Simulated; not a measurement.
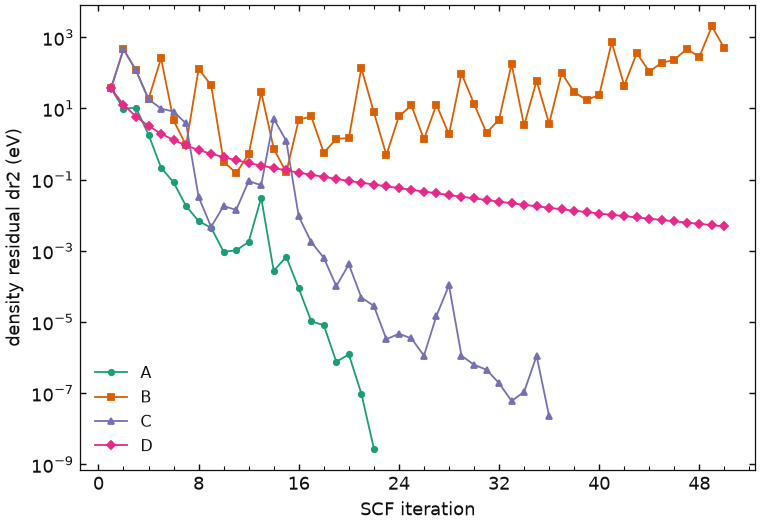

Several SCF runs on one cell, each with SCF settings of its own.
The run: V$_{3}$S$_{4}$ (C2/m, 7 atoms in the cell), by DFT, PBE, PAW, plane waves, scalar-relativistic; cutoff 420 eV, 6×6×4 k-mesh, Fermi–Dirac smearing of 0.03 eV, collinear spins.

A: default SCF settings
B: Broyden, beta 0.9, history 2, no preconditioner
C: Broyden, beta 0.9, history 4, no preconditioner
D: linear mixing, beta 0.05, no preconditioner

**How did each run end?**

Run A converged in 22 iterations. Run C converged in 36 iterations. Run B stopped unconverged after 50 (divergence). Run D stopped unconverged after 50 (slow but unfinished convergence).

**Which is quickest by iteration count?**

Run A (default SCF settings), with 22 against 36 for the next.

The converged runs agree in energy within 1 meV per atom.

Run times: 4 timed runs behind this (inputs of 7 atoms; 2 unconverged or failed) lasted 38 to 89 s of wall time each, on 2 threads of Intel Xeon Platinum 8259CL (Skylake/Cascade Lake). The hosts were shared, so the times are rough. The program was a development build.
